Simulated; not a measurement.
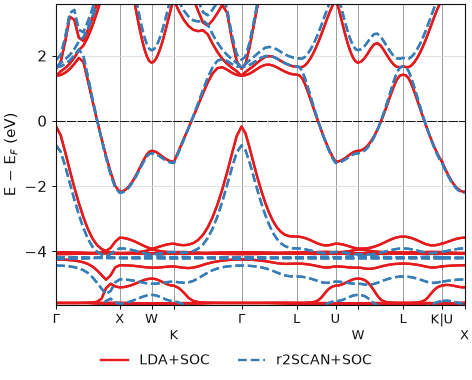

Band structures of fluorite-type LuH2, space group Fm-3m (No. 225), 3 atoms in the primitive cell (cubic a = 5.033 Å), by two methods on the same cell. Each is counted from its own Fermi level.

Question: How do the methods compare?

Answer: Both give a metal. Levels within 1 eV of the Fermi level in either run differ by 0.11 eV on average and by 0.58 eV at most (at Γ). Filled levels 1 to 5 eV under it lie 0.22 eV deeper on average in r2SCAN+SOC than in LDA+SOC.

Settings. LDA+SOC: built-in PAW, spin-orbit coupling, no magnetisation, 7×7×7 k mesh, 420 eV cutoff, Fermi-Dirac smearing of 0.05 eV. r2SCAN+SOC: built-in PAW, spin-orbit coupling, no magnetisation, 7×7×7 k mesh, 500 eV cutoff, Fermi-Dirac smearing of 0.05 eV.

Bands are joined in order of energy. The cell is at −7 GPa in LDA+SOC and −3 GPa in r2SCAN+SOC. The PAW data sets were made with another functional. The k mesh is thin for a metal, so its Fermi level is uncertain. Semilocal functionals put the filled 4f levels of Lu too high.

Time and hardware: of two timed runs behind this (inputs of 3 atoms), the shorter took 8.6 s of wall time and the longer 10 s, on 2 threads of AMD EPYC 9R45 (Zen 5) or Intel Xeon Platinum 8488C (Sapphire Rapids). The hosts were shared with other jobs. The program was a development build.
